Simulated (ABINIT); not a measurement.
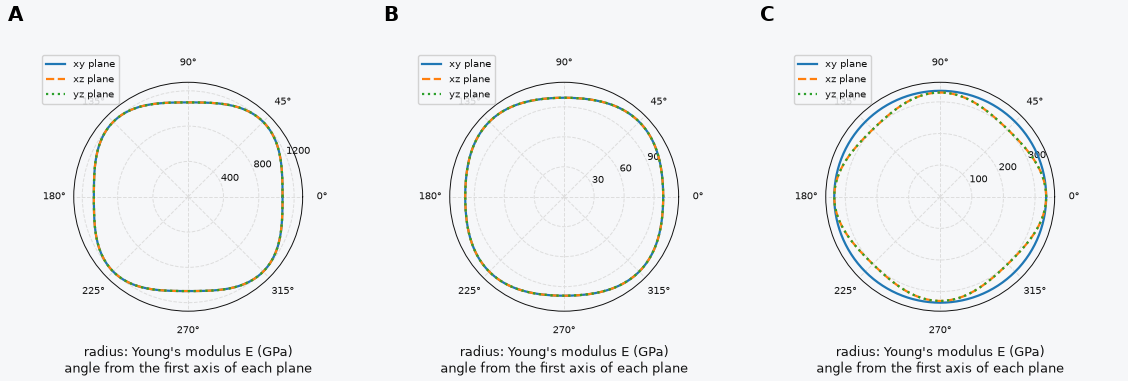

Each panel shows the Young's modulus as a function of direction in the xy, xz and yz planes for one of these solids: AlN, P6_3mc (No. 186), 10.1 Å³/atom; C, Fd-3m (No. 227), 5.5 Å³/atom; LiH, Fm-3m (No. 225), 7.5 Å³/atom.

Calculation (ABINIT 10.8.3): plane-wave DFT, no spin polarisation; elastic constants in Voigt order on the axes of the given cell. Level: LDA.

### Which panel belongs to which solid?

A is C (E along x, y, z: 1070, 1070, 1070 GPa); B is LiH (E along x, y, z: 99.1, 99.1, 99.1 GPa); C is AlN (E along x, y, z: 335, 335, 329 GPa).

Time and hardware: 3 timed runs behind this (LDA elastic-constant) took 91 s to 5.3 min of wall time each, on 1 to 4 threads or MPI ranks of Arm Neoverse V1 or Intel Xeon at 2.7 GHz. Shared hosts.
